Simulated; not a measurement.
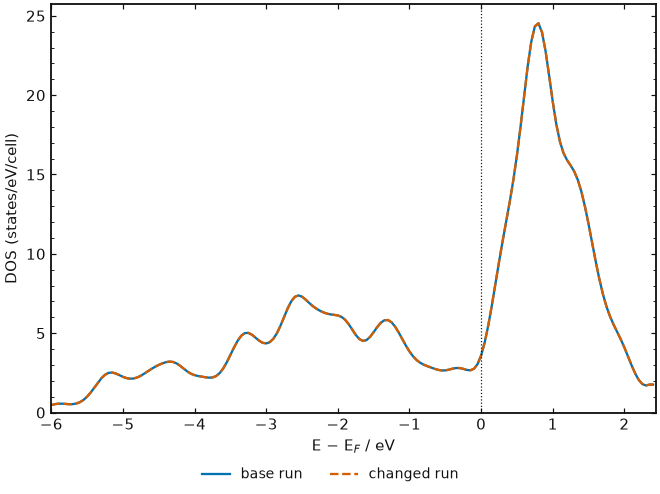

Densities of states of two runs on PaAs₂, space group P4/nmm, 6 atoms in the cell, each from its own Fermi level, built from the levels of each run's k mesh with Gaussians 0.4 eV wide, which blur the band edges.

Input of the base run:

```
crystal:
  lattice:
    - [4.005739, 0.0, 0.0]
    - [0.0, 4.005739, 0.0]
    - [0.0, 0.0, 8.204295]
  atoms:
    - { symbol: As, position: [0.0, 0.5, 0.33] }
    - { symbol: As, position: [0.5, 0.0, 0.67] }
    - { symbol: As, position: [0.0, 0.0, 0.0] }
    - { symbol: As, position: [0.5, 0.5, 0.0] }
    - { symbol: Pa, position: [0.0, 0.5, 0.735] }
    - { symbol: Pa, position: [0.5, 0.0, 0.265] }
  symmetry: { tolerance: 0.0003 }
kpoints:
  mp_grid: { grid: [5, 5, 3], shift: [0, 0, 0] }
magnetization:
  spin_polarized: false
scf:
  occupations: { method: fermi_dirac }
hamiltonian:
  pseudopotentials: { kind: paw }
  xc: pbe
basis:
  ecutwfc: 420
output:
  forces: true
  stress: true
  eigenvalues: true
```

Launched with:
```bash
dft run input.yaml --threads 1 --pin off --max-ram 2560MiB --backend cpu --events-out ev --progress --plain --runs-dir out
```

The second run changes scf.initial_density.chi_scale from the default to 0.3 and magnetization from { spin_polarized: false } to { spin_polarized: true } (flip starting moments).

Question: What do the changes do to the electronic structure?

Answer: Almost nothing at this scale: the two curves lie nearly on top of each other. Both runs have no gap on their mesh.

On the base run: The atoms aren't at rest in this cell (largest force 1.1 eV/Å), so the relaxed material can differ. Spin-orbit coupling is left out, which matters for Pa.

Run times: of two timed runs behind this (inputs of 6 atoms), the shorter took 6.5 s of wall time and the longer 69 s, on one thread of Arm Neoverse V1. The hosts were shared, so the times are rough. The program was a development build.
